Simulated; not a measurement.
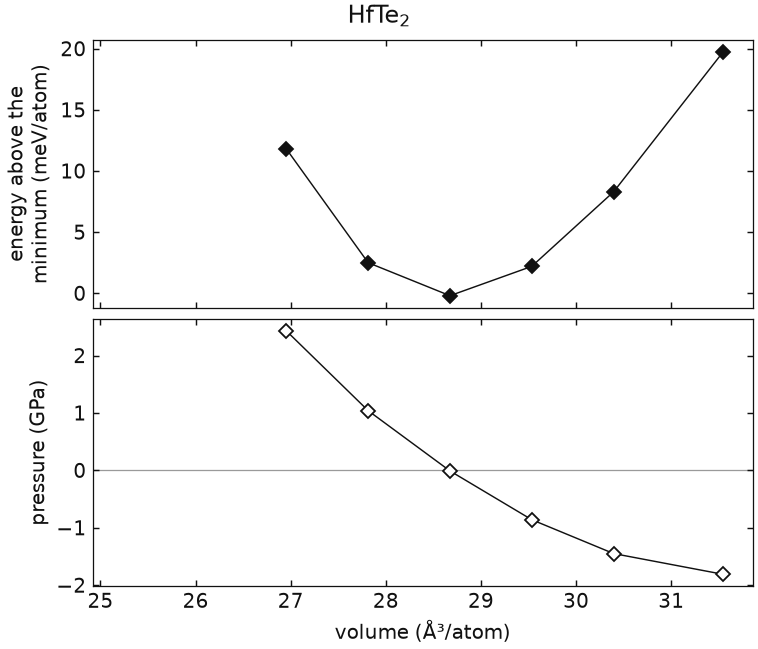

The plot gives the computed energy above the minimum and pressure against volume for HfTe₂, space group P-3m1 (No. 164).

Cell as given: a = 3.889 Å, b = 3.889 Å, c = 6.569 Å, α = 90.00°, β = 90.00°, γ = 120.00°; 3 atoms.

Method: third-order Birch-Murnaghan fit to density functional energies at scaled volumes of the given relaxed cell, shape and atoms relaxed at each volume (as far as symmetry leaves them free); energies count from the fitted minimum; plane waves with PAW datasets, Γ-centred k mesh. Level: PBE with D3(BJ), no spin polarisation.

wave cutoff 420 eV; k mesh 12×12×6; occupations Gaussian; smearing width 0.1 eV.

The points at volume 25.233 Å³/atom and 26.093 Å³/atom are left out of the plot. What values does the calculation give there?

| volume (Å³/atom) | energy above the minimum (meV/atom) | pressure (GPa) |
| --- | --- | --- |
| 25.233 | 57.0 | 6.16 |
| 26.093 | 29.4 | 4.12 |

Keep in mind: pressure derivative unusual.

Wall time of the runs with 3 atoms in the input, where recorded: PBE+D3(BJ) cell relaxation, 27 s; PBE+D3(BJ) fixed-volume relaxation (7 runs), 49 to 68 s each. They ran on one thread of Arm Neoverse V2. Each time covers all that its run computed. The hosts were shared, so the times are rough. The program was a development build.
